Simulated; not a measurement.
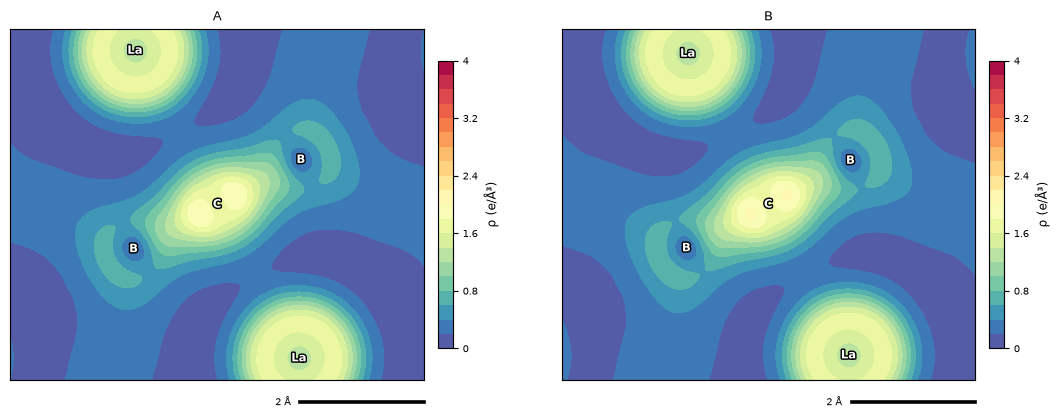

LaB2Rh2C. The valence charge density (pseudo) of two cells that differ in size, on the (001) plane of each (indices in the axes of the calculation cell), at one length scale and on one colour scale; one has 13.2 and the other 14.0 Å³ an atom.

The calculation used Kohn-Sham DFT of a periodic cell, PBE, built-in PAW.

The density is the valence pseudo-density of a PAW calculation; it isn't the true density close to the nuclei.

The larger cell:

```cif
data_structure
_symmetry_space_group_name_H-M 'P 1'
_symmetry_Int_Tables_number 1
_cell_length_a 5.9848
_cell_length_b 5.9848
_cell_length_c 5.9848
_cell_angle_alpha 141.147
_cell_angle_beta 141.147
_cell_angle_gamma 56.115
_cell_volume 83.70
loop_
_atom_site_label
_atom_site_type_symbol
_atom_site_fract_x
_atom_site_fract_y
_atom_site_fract_z
_atom_site_occupancy
La1 La 0.00000 0.00000 0.00000 1
Rh1 Rh 0.75000 0.25000 0.50000 1
Rh2 Rh 0.25000 0.75000 0.50000 1
C1 C 0.50000 0.50000 0.00000 1
B1 B 0.64497 0.64497 0.00000 1
B2 B 0.35503 0.35503 0.00000 1
```

The smaller cell: a = 5.870 Å, b = 5.870 Å, c = 5.870 Å, α = 141.15°, β = 141.15°, γ = 56.12°.

Which panel shows the smaller cell, and what does the compression change?

Answer. Panel B is the smaller cell, by 6 % in volume. From the larger cell to the smaller, the shortest La–B contact goes from 3.20 to 3.14 Å, and the density at its midpoint from 0.14 to 0.16 e/Å³; La–C goes from 2.82 to 2.76 Å, and the density at its midpoint from 0.23 to 0.25 e/Å³; B–C goes from 1.53 to 1.50 Å; the pressure goes from −11 to −1.0 GPa.

Of two timed runs behind this (PBE single point; inputs of 6 atoms), the shorter took 5.5 s of wall time and the longer 6 s, on 2 threads of Intel Xeon Platinum 8581C (Emerald Rapids). Launch command: `dft run input.yaml --threads 2 --pin off --max-ram 5120MiB --backend cpu --events-out ev --progress --plain --runs-dir out`. The hosts were shared, so the times are rough. The program was a development build.
